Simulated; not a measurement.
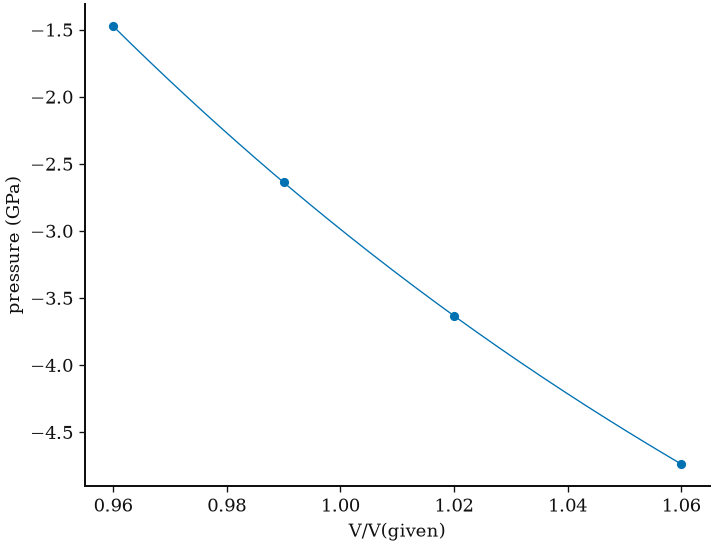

The picture above shows the pressure against V/V(given).

Method: periodic Kohn-Sham DFT of a crystal at fixed atoms, scaled to the stated factor times the given cell; pressure positive in compression, energy less spherical unpolarised free atoms. Level: LDA.

For which of these solids was it computed?
A. Li₂S, Fm-3m (No. 225), 15.5 Å³/atom
B. PIr₂, Fm-3m (No. 225), 14.1 Å³/atom
C. LuH₂, Fm-3m (No. 225), 10.6 Å³/atom

A, Li₂S: pressure from −4.739 GPa to −1.475 GPa. The others give: LuH₂, pressure from −9.563 GPa to −1.261 GPa; PIr₂, pressure from −19.6 GPa to 8.4 GPa.

For Li₂S, limits of the calculation: PAW files made with PBE; the volumes run don't bracket the minimum of the energy, so any equilibrium value is extrapolated.

For LuH₂, limits of the calculation: no spin-orbit coupling on heavy atoms; the volumes run don't bracket the minimum of the energy, so any equilibrium value is extrapolated.

For PIr₂, limits of the calculation: PAW files made with PBE; no spin-orbit coupling on heavy atoms.

Cost: 13 timed runs behind this (inputs of 3 atoms) needed 1.5 to 14 s of wall time each (median 2.7 s), on one thread of Arm Neoverse V1 or Intel Xeon 6975P-C (Granite Rapids). The hosts were shared, so the times are rough. The program was a development build.
